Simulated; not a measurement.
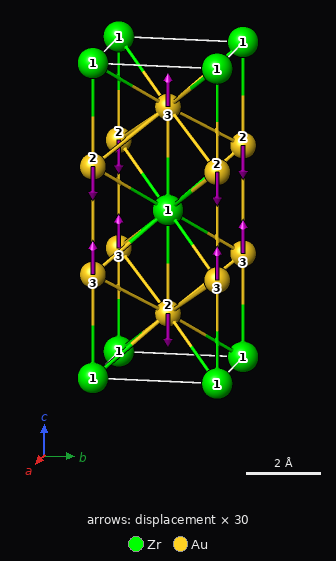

A relaxation of a crystal of ZrAu2 (a generated structure, set up in I4/mmm) (coarse preliminary run). The starting structure is drawn; purple arrows show the displacements (the part carried along by the change of the cell is left out), 30 times their true length.

The picture is a ball-and-stick view of the conventional cell (2 times the calculation's cell), seen slightly off an axis. Lengths and directions refer to the drawn axes.

Case: Ag → Au on all its sites, cell and atoms relaxed.

Theory: DFT PBE, scalar-relativistic, plane waves, PAW. Set-up: plane-wave cutoff 420 eV; k-point mesh 8 × 8 × 8; occupations gaussian; smearing width 0.1 eV; no spin polarisation; cell and atoms relaxed; force threshold 0.05 eV/Å; at most 60 steps.

What happened in the run?

Answer. The energy falls by 55.2 meV per atom in 3 accepted moves (4 points after the start). The largest force component goes from 0.35 to 0.0096 eV/Å. The pressure goes from 12.59 to −0.05 GPa. At 1 point the geometry stayed and the basis and grid were re-selected for the new cell (energy shift of 0.4 meV per atom at most each time). The largest moves relative to the cell, 0.033 Å, are those of Au2 and Au3. Au2 goes along −c. Zr stays in place. Cell: a = b 3.473 → 3.595 Å (+3.5 %), c 8.814 → 8.860 Å (+0.5 %). Volume +7.7 %. Some distances before and after: Zr1–Zr1 3.473 → 3.595 Å, Au2–Au3 2.818 → 2.928 Å, Zr1–Au2 2.884 → 2.945 Å, Au2–Au3 (another image) 3.025 → 2.976 Å. The space group stays I4/mmm (No. 139).

Time and hardware: the PBE cell relaxation behind this (3 atoms in its input) took 43 s of wall time on one thread (processor not recorded). The program was a development build.
